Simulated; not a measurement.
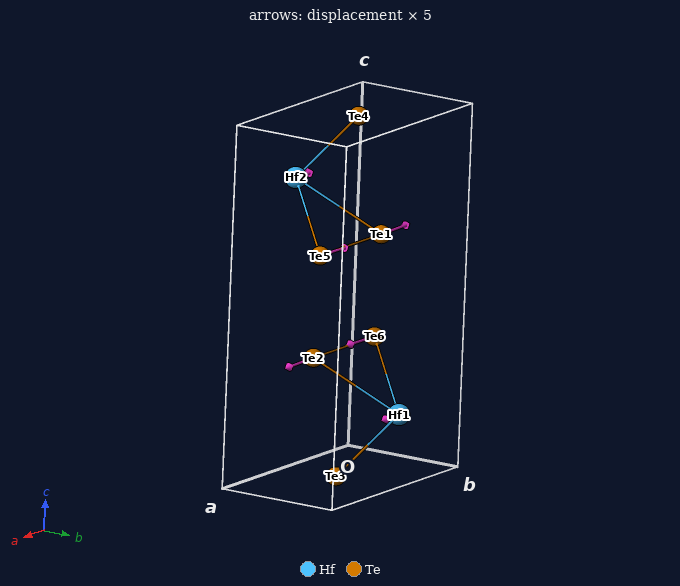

The structure has space group P2_1/m (No. 11), but lies close to a more symmetric one; the arrows, set on the atoms' surfaces, show each atom's displacement from its place in that idealised structure, magnified. Crystal: HfTe₃, the end point of a relaxation with DFT PBE, scalar-relativistic, plane waves, PAW. The drawing is computed from the coordinates (standard cell, symmetry found to 0.002 Å).

```cif
data_structure
_symmetry_space_group_name_H-M 'P 1'
_symmetry_Int_Tables_number 1
_cell_length_a 5.9536
_cell_length_b 3.9145
_cell_length_c 10.5941
_cell_angle_alpha 90.000
_cell_angle_beta 93.754
_cell_angle_gamma 90.000
_cell_volume 246.37
loop_
_atom_site_label
_atom_site_type_symbol
_atom_site_fract_x
_atom_site_fract_y
_atom_site_fract_z
_atom_site_occupancy
Hf1 Hf 0.26899 0.75000 0.16101 1
Hf2 Hf 0.73101 0.25000 0.83899 1
Te1 Te 0.46966 0.75000 0.68131 1
Te2 Te 0.53034 0.25000 0.31869 1
Te3 Te 0.75604 0.75000 0.04948 1
Te4 Te 0.24396 0.25000 0.95052 1
Te5 Te 0.95485 0.75000 0.68059 1
Te6 Te 0.04515 0.25000 0.31941 1
```

> Which is the most symmetric group that a search with looser tolerances finds (in steps up to 1 Å, at an angle tolerance of 8°, moving no atom by more than 0.6 Å)?

Pmmn (No. 59), orthorhombic, found at a tolerance of 0.70 Å. The actual group is a subgroup of index 2: the point group loses a factor 2 (mmm to 2/m), and all translations are kept.

> How large is the distortion?

Largest displacements (atoms of each element counted in list order): Te2 0.23 Å, Te1 0.23 Å, Te5 0.22 Å, Te6 0.22 Å; root mean square 0.17 Å; the largest principal strain of the cell against the idealised metric is 3.3 %.

The PBE cell relaxation behind this (8 atoms in its input) needed 69 s (wall time) on 4 threads (processor not recorded). Launch command: `dft run input.yaml --threads 4 --pin off --max-ram 8192MiB --backend cpu --events-out ev --progress --plain --runs-dir out`. The program was a development build.
